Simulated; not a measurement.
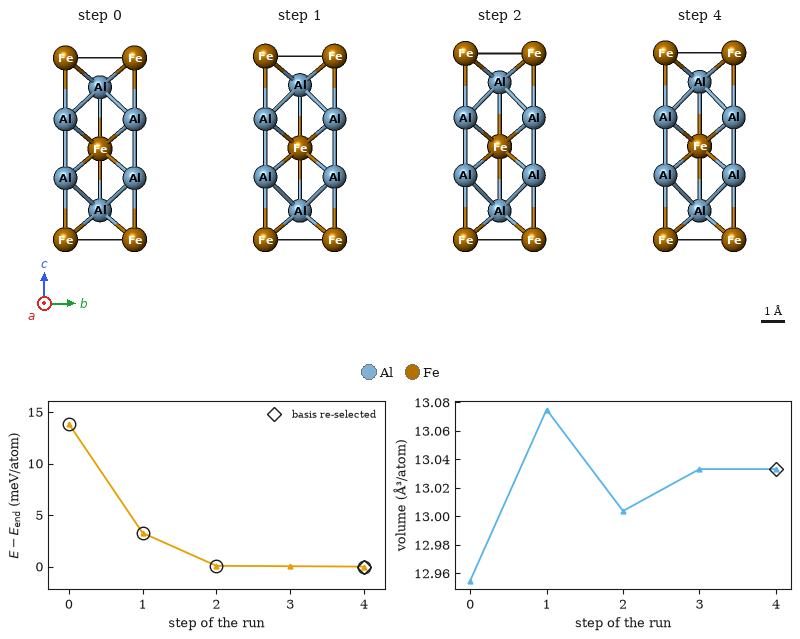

Frames of a relaxation of crystalline Al2Fe (a generated structure, set up in I4/mmm) (coarse preliminary run), marked on the history of the run. Style: ball-and-stick. Shown: the conventional cell (2 times the calculation's cell), along the a axis. Lengths and directions refer to the drawn axes.

Case: Os → Fe on all its sites, cell and atoms relaxed.

Theory: DFT r2SCAN, scalar-relativistic, plane waves, PAW. (plane-wave cutoff 500 eV; k-point mesh 8 × 8 × 8; occupations gaussian; smearing width 0.1 eV; collinear spin; cell and atoms relaxed; force threshold 0.05 eV/Å; at most 60 steps)

**What happens along the run?**

The largest moves relative to the cell, 0.053 Å, are those of Al atoms. Fe stays in place. The drawn cell changes as follows: a = b 3.091 → 3.059 Å (−1.0 %), c 8.136 → 8.359 Å (+2.7 %); the volume changes by +0.6 %. Some distances before and after: Al–Fe 2.756 → 2.884 Å, Al–Al 2.619 → 2.683 Å, Al–Al 2.624 → 2.591 Å, Al–Fe 2.549 → 2.521 Å. The space group stays I4/mmm (No. 139). After 3 accepted moves (4 points after the start) the energy has fallen by 13.9 meV per atom. The largest force component goes from 0.71 to 0.0062 eV/Å. The pressure goes from 1.11 to −0.09 GPa. At 1 point the geometry stayed and the basis and grid were re-selected for the new cell (energy shift of less than 0.05 meV per atom at most each time). The run took roughly 2.5 core-minutes on a shared host. From step 0 to 1: Al atoms move most (0.03 Å), volume +0.9 %, energy −10.6 meV per atom. From step 1 to 2: Al atoms move most (0.02 Å), volume −0.5 %, energy −3.2 meV per atom. From step 2 to 4: volume +0.2 %, energy −0.1 meV per atom.
